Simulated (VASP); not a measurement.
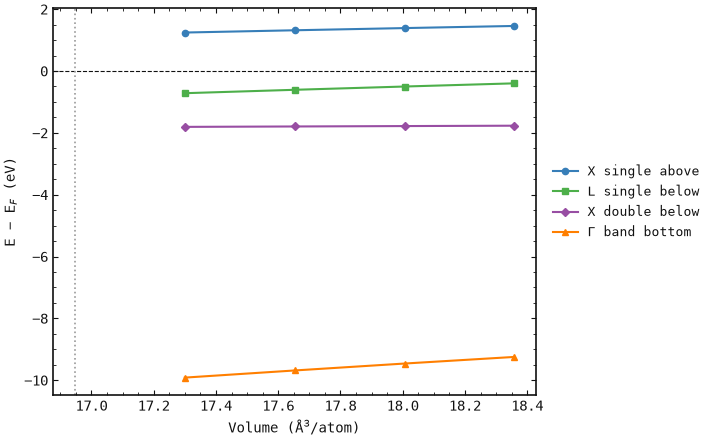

Levels at named k points against volume, from the Fermi level of each run. Each is named by its point, its degeneracy (spin aside) and its side of the Fermi level at the middle volume, where it is the nearest level on that side; the band bottom is the lowest valence level above the core-like shells. One run is left out (dotted line).

System: fcc Au, space group Fm-3m, 1 atom in the primitive cell. The cell is scaled at fixed shape and fractional positions; at the middle volume, cubic a = 4.133 Å. Method: r2SCAN, VASP PAW PBE potentials, release 64 (Au), no spin polarisation, no spin-orbit coupling, 10×10×10 k mesh, 520 eV cutoff, Fermi-Dirac smearing of 0.05 eV (VASP 6.6.1).

| volume | X single above (eV) | L single below (eV) | X double below (eV) | Γ band bottom (eV) |
| --- | --- | --- | --- | --- |
| 17.30 Å³/atom | 1.25 | −0.72 | −1.81 | −9.91 |
| 17.65 Å³/atom | 1.32 | −0.61 | −1.79 | −9.68 |
| 18.01 Å³/atom | 1.39 | −0.50 | −1.78 | −9.46 |
| 18.36 Å³/atom | 1.46 | −0.40 | −1.77 | −9.25 |

> Estimate the levels at 16.95 Å³/atom.

Fits against the logarithm of the volume give +1.17 eV for X single above, −0.83 eV for L single below, −1.82 eV for X double below and −10.15 eV for Γ band bottom. The run gives +1.17, −0.83, −1.82 and −10.15 eV; the largest miss is under 0.01 eV.

> How does the occupied bandwidth scale with volume?

The Fermi level lies 10.15 eV above the band bottom at the smallest volume and 9.25 eV at the largest, a power law of about V^−1.17.

The PAW data sets were made with another functional. Spin-orbit coupling is left out, which matters for Au. The Fermi level is that of this mesh and smearing. The pressure runs from 7 to −6 GPa along the series.

Timing: 5 timed runs behind this (r2SCAN equation of state) took 24 to 27 s of wall time each (median 25 s), on one MPI rank of Intel Xeon Platinum 8259CL (Skylake/Cascade Lake). Launch command: `mpirun -np 1 vasp_std > vasp.out`. The hosts were shared, so the times are rough.
